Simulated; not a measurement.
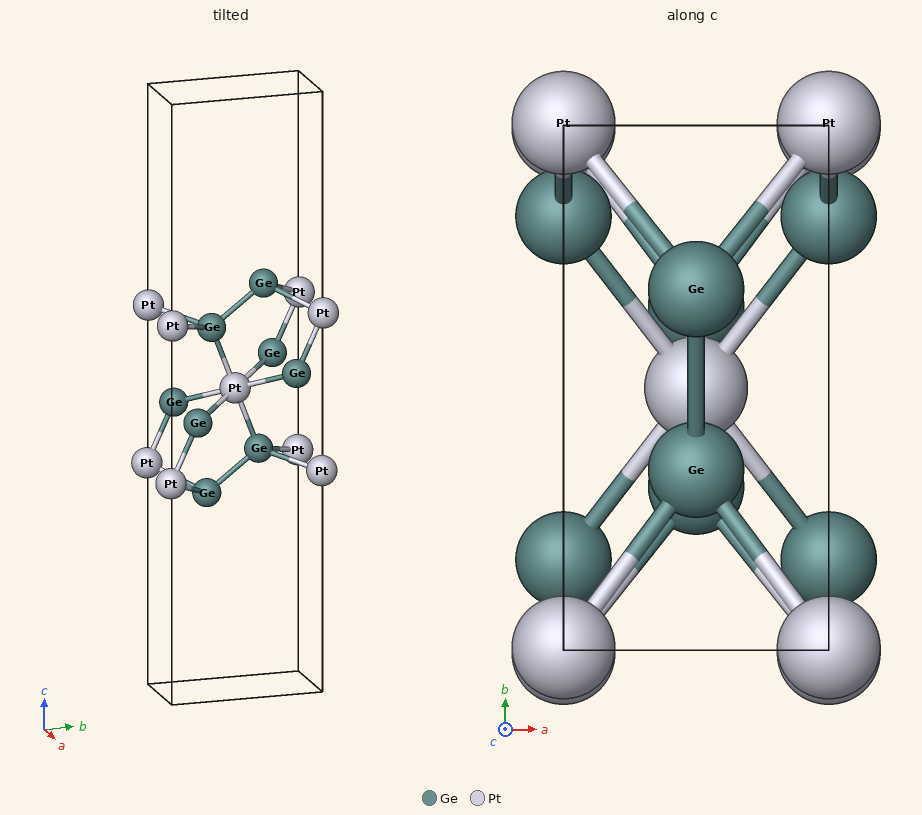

The structure above is drawn in ball-and-stick style and viewed slightly off an axis and along the c axis. Thin lines show the simulation cell, with boundary atoms drawn in all their periodic places. Cell: a = 2.919 Å, b = 5.775 Å, c = 22.803 Å, α = 90.00°, β = 90.00°, γ = 90.00°.

The solid is Ge2Pt. There are 9 atoms in the cell: 6 Ge, 3 Pt. Ge takes three kinds of site: two a cell with two Pt and one Ge in a trigonal pyramidal arrangement (about 2.5 Å to Pt, 2.5 Å to Ge); two a cell with three Pt and one Ge (about 2.5 Å to Pt, 2.5 Å to Ge); two a cell with three Pt and one Ge (about 2.4 to 2.5 Å to Pt, 2.5 Å to Ge). Pt takes two kinds of site: two a cell with five Ge in a distorted square pyramidal arrangement at about 2.4 to 2.5 Å; one a cell with six Ge in a distorted octahedral arrangement at about 2.5 Å. Some metal-metal contacts may not be counted. The contacts within bonding distance build Ge2Pt layers parallel to (001).

It goes back to a structure based on an entry of the Crystallography Open Database, from which, or from its relaxed cell, a slab was cut. The atoms were relaxed in a fixed cell with DFT PBEsol, scalar-relativistic, plane waves, PAW.

Timing: the PBEsol relaxation behind this (9 atoms in its input) took 6.9 min (wall time) on one thread of Intel Xeon Platinum 8259CL (Skylake/Cascade Lake), with a peak memory of 1 GiB. Launch command: `dft run input.yaml --threads 1 --pin off --max-ram 2560MiB --backend cpu --events-out ev --progress --plain --runs-dir out`. The host was shared with other jobs. The program was a development build.
